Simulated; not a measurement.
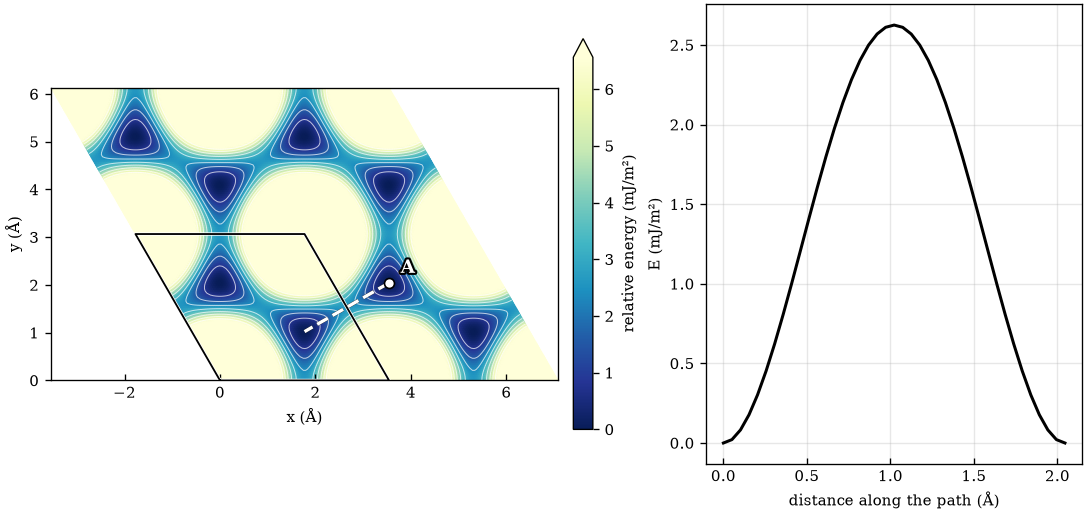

A bilayer of two PtS₂ sheets (1T type), the upper one turned by 180 degrees about the normal (6 atoms in the cell). The upper layer of a bilayer is slid over the lower one; relaxed at each slide: nothing; the origin of the map has S4 above S3; the distance between the facing planes is held at 3.79 Å. Places are given modulo a cell vector. The map is drawn in real space over the plane of the slide. Grid: 6 × 6 points; 7 points were computed and 29 follow by symmetry. Energies: mJ/m², counted from the lowest grid point. At a held distance the lowest stacking need not be the one that binds best once the distance relaxes. Level of theory: DFT PBE+D3(BJ), scalar-relativistic, plane waves, PAW. Settings: cutoff 420 eV, k-mesh 9×9×1, gaussian smearing 0.05 eV, no spin polarisation.

The picture shows a smooth colour map with a few white contour lines, a line along the lowest path, the outline of one cell of the 2 × 2 shown, one colour for all values above the top of the scale, the energy along the path at the right, the start A. Between grid points the surface is interpolated.

Describe the path and its barrier.

The easiest path leads from the well at (2/6, 4/6) of the cell vectors to a well of about the same depth at (4/6, 2/6) of the cell vectors. Its highest point lies about 2.6 mJ/m² above the bottom of the first well on the interpolated surface, at (0/6, 3/6) of the cell vectors. This is the barrier on the constrained surface; relaxing the other coordinates would change it.

PAW datasets: the set soft_1.

Run time: the run behind this (6 atoms in its input) took 3 min (wall time) on one thread of Arm Neoverse V2. The command was `dft run input.yaml --threads 1 --pin off --max-ram 3072MiB --backend cpu --events-out ev --progress --plain --runs-dir out`. The host was shared with other jobs. The program was a development build.
